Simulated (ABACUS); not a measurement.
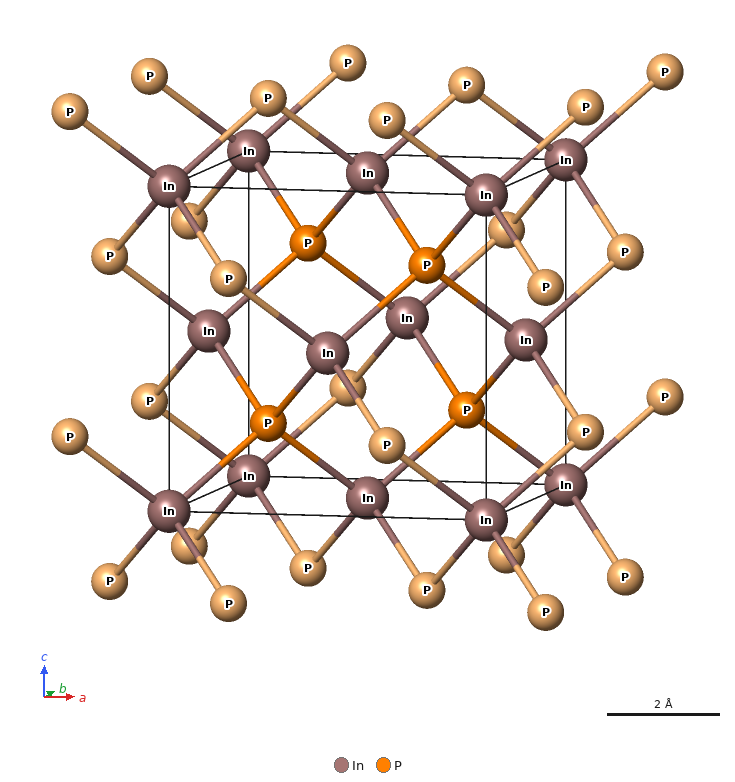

Figure 1. The structure (ball-and-stick view of the cell 4 times as large as that of the calculation, set on its symmetry axes, seen slightly off an axis; neighbours outside the cell are drawn fainter). Near neighbours in the crystal (not all of them lie inside the picture): In has 4 P at 2.54 Å; P has 4 In at 2.54 Å.

## InP: band-structure run (part 1 of 2)

System: InP (F-43m, 2 atoms in the cell).
Method: Kohn-Sham DFT of a periodic cell, r2SCAN, SG15 ONCV 1.2 PBE, no spin polarisation (ABACUS 3.10.1).

The structure derives from an entry of the Crystallography Open Database.

Output:
```
ABACUS v3.10.1

               Atomic-orbital Based Ab-initio Computation at UStc

 ------------------------------------------------------------------------------------

 READING GENERAL INFORMATION
                           global_out_dir = OUT.InP/
                           global_in_card = INPUT
                               pseudo_dir = ./
                              orbital_dir = ./
                                    DSIZE = 4
                                    GSIZE = 1

 READING UNITCELL INFORMATION
                                    ntype = 2
                  lattice constant (Bohr) = 1.88973
              lattice constant (Angstrom) = 1

 READING ATOM TYPE 1
                               atom label = In
                      L=0, number of zeta = 2
                      L=1, number of zeta = 2
                      L=2, number of zeta = 2
             number of atom for this type = 1

 READING ATOM TYPE 2
                               atom label = P
                      L=0, number of zeta = 2
                      L=1, number of zeta = 2
                      L=2, number of zeta = 1
             number of atom for this type = 1

                        TOTAL ATOM NUMBER = 2
DIRECT COORDINATES
    atom                   x                   y                   z     mag                  vx                  vy                  vz
taud_In1            0.0000000000        0.0000000000        0.0000000000  0.0000        0.0000000000        0.0000000000        0.0000000000
taud_P1            0.7500000000        0.7500000000        0.7500000000  0.0000        0.0000000000        0.0000000000        0.0000000000

                          Volume (Bohr^3) = 339.666
                             Volume (A^3) = 50.3332

 Lattice vectors: (Cartesian coordinate: in unit of a_0)
                   +0             +2.9305             +2.9305
              +2.9305                  +0             +2.9305
              +2.9305             +2.9305                  +0
 Reciprocal vectors: (Cartesian coordinate: in unit of 2 pi/a_0)
            -0.170619           +0.170619           +0.170619
            +0.170619           -0.170619           +0.170619
            +0.170619           +0.170619           -0.170619
 The esolver type has been set to : ksdft_lcao

                PAO radial cut off (Bohr) = 10

 Read in pseudopotential file is In_ONCV_PBE-1.2.upf
                     pseudopotential type = NC
          exchange-correlation functional = PBE
                 nonlocal core correction = 0
                        valence electrons = 13
                                     lmax = 2
                           number of zeta = 0
                     number of projectors = 6
                           L of projector = 0
                           L of projector = 0
                           L of projector = 1
                           L of projector = 1
                           L of projector = 2
                           L of projector = 2
 XC functional updated to : MGGA_X_R2SCAN+MGGA_C_R2SCAN
          exchange-correlation functional = MGGA_X_R2SCAN+MGGA_C_R2SCAN
                PAO radial cut off (Bohr) = 10

 Read in pseudopotential file is P_ONCV_PBE-1.2.upf
                     pseudopotential type = NC
          exchange-correlation functional = PBE
                 nonlocal core correction = 0
                        valence electrons = 5
                                     lmax = 1
                           number of zeta = 0
                     number of projectors = 4
                           L of projector = 0
                           L of projector = 0
                           L of projector = 1
                           L of projector = 1
 XC functional updated to : MGGA_X_R2SCAN+MGGA_C_R2SCAN
          exchange-correlation functional = MGGA_X_R2SCAN+MGGA_C_R2SCAN
     initial pseudo atomic orbital number = 0

 SETUP THE ELECTRONS NUMBER
            electron number of element In = 13
      total electron number of element In = 13
             electron number of element P = 5
       total electron number of element P = 5
            AUTOSET number of electrons:  = 18
                           occupied bands = 9
                                   NLOCAL = 31
                                   NBANDS = 19
                                   NBANDS = 19
                                   NLOCAL = 31

%%%%%%%%%%%%%%%%%%%%%%%%%%%%%%%%%%%%%%%%%%%%%%%%%%%%%%%%%%%%%%%%%%%%%%%%%%%%%%%%%%%%%%%%%%%%%%%%%%%%%%%%%%
 Warning: the number of valence electrons in pseudopotential > 3 for In: [Kr] 4d10 5s2 5p1
 Pseudopotentials with additional electrons can yield (more) accurate outcomes, but may be less efficient.
 If you're confident that your chosen pseudopotential is appropriate, you can safely ignore this warning.
%%%%%%%%%%%%%%%%%%%%%%%%%%%%%%%%%%%%%%%%%%%%%%%%%%%%%%%%%%%%%%%%%%%%%%%%%%%%%%%%%%%%%%%%%%%%%%%%%%%%%%%%%%

 SETUP THE PLANE WAVE BASIS
 energy cutoff for charge/potential (unit:Ry) = 400
            fft grid for charge/potential = [ 50, 50, 50 ]
                        fft grid division = [ 5, 5, 5 ]
        big fft grid for charge/potential = [ 10, 10, 10 ]
                                     nbxx = 300
                                     nrxx = 37500

 SETUP PLANE WAVES FOR CHARGE/POTENTIAL
                    number of plane waves = 45767
                         number of sticks = 1675

 PARALLEL PW FOR CHARGE/POTENTIAL
     PROC   COLUMNS(POT)             PW
        1            419          11441
        2            419          11443
        3            419          11443
        4            418          11440
 --------------- sum -------------------
        4           1675          45767
                            number of |g| = 416
                                  max |g| = 36.0976
                                  min |g| = 0

----------- Double Check Mixing Parameters Begin ------------
mixing_type: broyden
mixing_beta: 0.7
mixing_gg0: 1
mixing_gg0_min: 0.1
mixing_ndim: 8
----------- Double Check Mixing Parameters End ------------

 LATTICE VECTORS: (CARTESIAN COORDINATE: IN UNIT OF A0)
                   +0             +2.9305             +2.9305
              +2.9305                  +0             +2.9305
              +2.9305             +2.9305                  +0
                       right hand lattice = 1
                                   NORM_A = 4.14435
                                   NORM_B = 4.14435
                                   NORM_C = 4.14435
                           ALPHA (DEGREE) = 60
                           BETA  (DEGREE) = 60
                           GAMMA (DEGREE) = 60

 The lattice vectors have been changed (STRU_SIMPLE.cif)

(for optimal symmetric configuration:)
                             BRAVAIS TYPE = 3
                     BRAVAIS LATTICE NAME = 03. Cubic F (face-centered)
                                    ibrav = 3
                                    IBRAV = 3
                                  BRAVAIS = FACE CENTERED CUBIC
                       LATTICE CONSTANT A = 5.861
Original cell was already a primitive cell.
                        ROTATION MATRICES = 48
              PURE POINT GROUP OPERATIONS = 24
                   SPACE GROUP OPERATIONS = 24
                                       C2 = 3
                                       C3 = 8
                                       C4 = 0
                                       C6 = 0
                                       S1 = 6
                                       S3 = 0
                                       S4 = 6
                                       S6 = 0
                              POINT GROUP = T_d
                                       C2 = 3
                                       C3 = 8
                                       C4 = 0
                                       C6 = 0
                                       S1 = 6
                                       S3 = 0
                                       S4 = 6
                                       S6 = 0
               POINT GROUP IN SPACE GROUP = T_d

 SETUP K-POINTS
                                    nspin = 1
                   Input type of k points = Monkhorst-Pack(Gamma)
                                   nkstot = 216
                       right hand lattice = 1
(for reciprocal lattice: )
                             BRAVAIS TYPE = 2
                     BRAVAIS LATTICE NAME = 02. Cubic I (body-centered)
                                    ibrav = 2
                       right hand lattice = 1
(for k-lattice: )
                             BRAVAIS TYPE = 2
                     BRAVAIS LATTICE NAME = 02. Cubic I (body-centered)
                                    ibrav = 2
                       right hand lattice = 1
                        ROTATION MATRICES = 48
                               nkstot_ibz = 16
K-POINTS REDUCTION ACCORDING TO SYMMETRY
     IBZ    DIRECT_X    DIRECT_Y    DIRECT_Z  WEIGHT  ibz2bz
       1  0.00000000  0.00000000  0.00000000  0.0046       0
       2  0.16666667  0.16666667  0.16666667  0.0370       1
       3  0.33333333  0.33333333  0.33333333  0.0370       2
       4  0.50000000  0.50000000  0.50000000  0.0185       3
       5  0.16666667  0.16666667  0.00000000  0.0278       7
       6  0.33333333  0.33333333  0.16666667  0.1111       8
       7  0.50000000  0.50000000  0.33333333  0.1111       9
       8  0.50000000  0.33333333  0.33333333  0.1111      10
       9  0.33333333  0.16666667  0.16666667  0.0556      11
      10  0.33333333  0.33333333  0.00000000  0.0278      14
      11  0.50000000  0.50000000  0.16666667  0.1111      15
      12 -0.33333333  0.33333333  0.33333333  0.0556      16
      13  0.50000000  0.50000000  0.00000000  0.0139      21
      14  0.50000000  0.33333333  0.16666667  0.1111      51
      15  0.50000000  0.33333333 -0.33333333  0.1111      52
      16  0.50000000  0.33333333 -0.16666667  0.0556      58

                               nkstot now = 16
[... K-POINTS DIRECT COORDINATES: 16 rows ...]

           k-point number in this process = 16
       minimum distributed K point number = 16
[... stars of the k points ...]

[... K-POINTS CARTESIAN COORDINATES: 16 rows ...]

[... K-POINTS DIRECT COORDINATES: 16 rows ...]

 SETUP PLANE WAVES FOR WAVE FUNCTIONS
     energy cutoff for wavefunc (unit:Ry) = 100
              fft grid for wave functions = [ 50, 50, 50 ]
                    number of plane waves = 7119
                         number of sticks = 499

 PARALLEL PW FOR WAVE FUNCTIONS
     PROC   COLUMNS(POT)             PW
        1            125           1781
        2            124           1779
        3            124           1779
        4            126           1780
 --------------- sum -------------------
        4            499           7119

 SET NONLOCAL PSEUDOPOTENTIAL PROJECTORS
 SET NONLOCAL PSEUDOPOTENTIAL PROJECTORS
 max number of nonlocal projetors among all species is 6

 -------------------------------------------
 SELF-CONSISTENT
 -------------------------------------------

 SETUP SEARCHING RADIUS FOR PROGRAM TO SEARCH ADJACENT ATOMS
                  longest orb rcut (Bohr) = 8
   longest nonlocal projector rcut (Bohr) = 3.52
                     search radius (Bohr) = 23
              searching radius is (Bohr)) = 23
         searching radius unit is (Bohr)) = 1.89
                         PeriodicBoundary = 1
                        Radius(unit:lat0) = 12.2
                                   glayer = [ 5, 5, 5 ]
                             glayer_minus = [ 4, 4, 4 ]

Find the coordinate range of the input atom(unit:lat0).
                                  min_tau = [ -23.4, -23.4, -23.4 ]
                                  max_tau = [ 27.8, 27.8, 27.8 ]
                                BoxNumber = [ 9, 9, 9 ]

 SETUP EXTENDED REAL SPACE GRID FOR GRID INTEGRATION
                          real space grid = [ 50, 50, 50 ]
                 big cell numbers in grid = [ 10, 10, 10 ]
             meshcell numbers in big cell = [ 5, 5, 5 ]
                        extended fft grid = [ 13, 13, 13 ]
                dimension of extened grid = [ 37, 37, 37 ]
                            UnitCellTotal = 125
              Atom number in sub-FFT-grid = 2
    Local orbitals number in sub-FFT-grid = 31
                                ParaV.nnr = 20836
                                 init_chg = atomic

 LCAO ALGORITHM --------------- ION=   1  ELEC=   1--------------------------------

 Density error is 0.0738406000049
----------------------------------------------------------
     Energy           Rydberg                 eV
----------------------------------------------------------
 E_KohnSham     -116.9326357690      -1590.9501286169
 E_Harris       -117.4215724970      -1597.6024540792
 E_Fermi        0.5398246050         7.3446905488
----------------------------------------------------------

 LCAO ALGORITHM --------------- ION=   1  ELEC=   2--------------------------------

 Density error is 0.0210528404971
----------------------------------------------------------
     Energy           Rydberg                 eV
----------------------------------------------------------
 E_KohnSham     -117.0011311321      -1591.8820558421
 E_Harris       -116.3860131477      -1583.5129463121
 E_Fermi        0.5801785498         7.8937341343
----------------------------------------------------------

 LCAO ALGORITHM --------------- ION=   1  ELEC=   3--------------------------------

 Density error is 0.00885141486936
----------------------------------------------------------
     Energy           Rydberg                 eV
----------------------------------------------------------
 E_KohnSham     -117.0087724108      -1591.9860207716
 E_Harris       -116.8853407294      -1590.3066465906
 E_Fermi        0.5769389151         7.8496566438
----------------------------------------------------------

 LCAO ALGORITHM --------------- ION=   1  ELEC=   4--------------------------------

 Density error is 0.00227768831756
----------------------------------------------------------
     Energy           Rydberg                 eV
----------------------------------------------------------
 E_KohnSham     -117.0088963911      -1591.9877076109
 E_Harris       -116.9934206941      -1591.7771499515
 E_Fermi        0.5823107220         7.9227438263
----------------------------------------------------------

 LCAO ALGORITHM --------------- ION=   1  ELEC=   5--------------------------------

 Density error is 0.000427588089049
----------------------------------------------------------
     Energy           Rydberg                 eV
----------------------------------------------------------
 E_KohnSham     -117.0089019286      -1591.9877829517
 E_Harris       -117.0120422617      -1592.0305093753
 E_Fermi        0.5836416276         7.9408517247
----------------------------------------------------------

 LCAO ALGORITHM --------------- ION=   1  ELEC=   6--------------------------------

 Density error is 0.000143644970988
----------------------------------------------------------
     Energy           Rydberg                 eV
```

Hardware: the r2SCAN band structure behind this (2 atoms in its input) on 4 MPI ranks of AMD EPYC 9R45 (Zen 5). Command: `OMP_NUM_THREADS=1 mpirun -np 4 abacus > log`.
